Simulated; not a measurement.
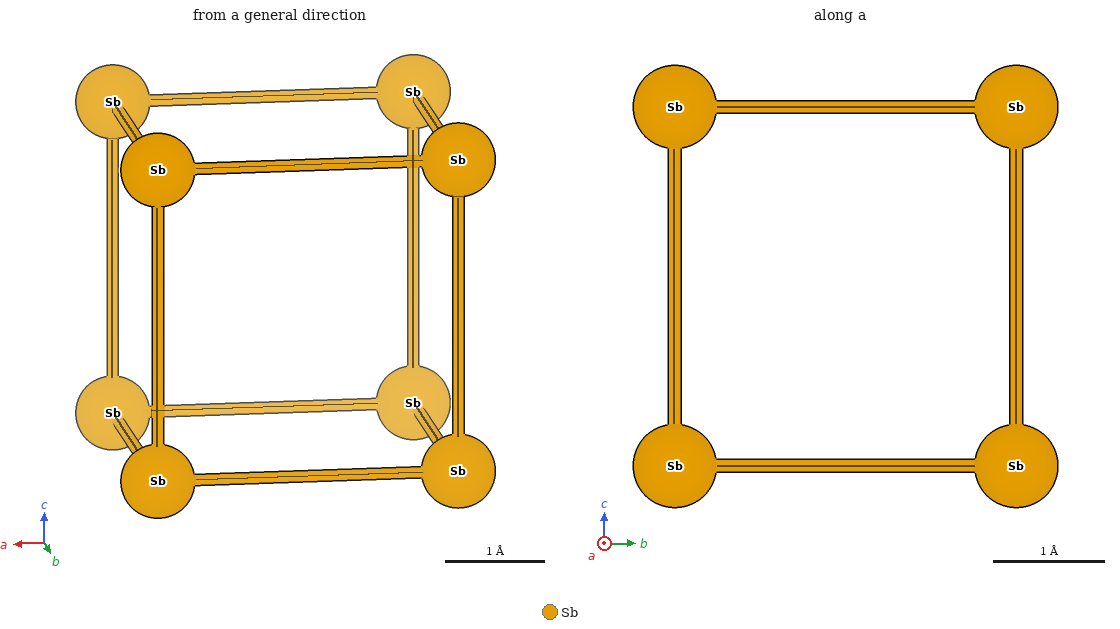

This ball-and-stick model is shown from a general direction and along the a axis. The parallelepiped is the conventional unit cell.

Cell parameters: a = 3.08 Å, b = 3.08 Å, c = 3.24 Å, α = 90.00°, β = 90.00°, γ = 90.00°.

Treated as bonds: Sb–Sb up to 3.39 Å (cut-off distances).

> What is the number of atoms per cell?

1 (antimony), counting shared atoms by their share.

> Identify the space group.

P4/mmm (No. 123), with Sb on 1a.

> How far does the bonding extend?

The bonds build a three-dimensional framework.

The starting point was a structure as deposited in the Crystallography Open Database. The cell was then strained or its atoms displaced on purpose. The program was used for an electronic-structure calculation on it.

The r2SCAN single point behind this took 19 s on one thread of virtual AMD Turin (Zen 5), with a peak memory of 0.53 GiB. The host was shared with other jobs. The program was a development build.
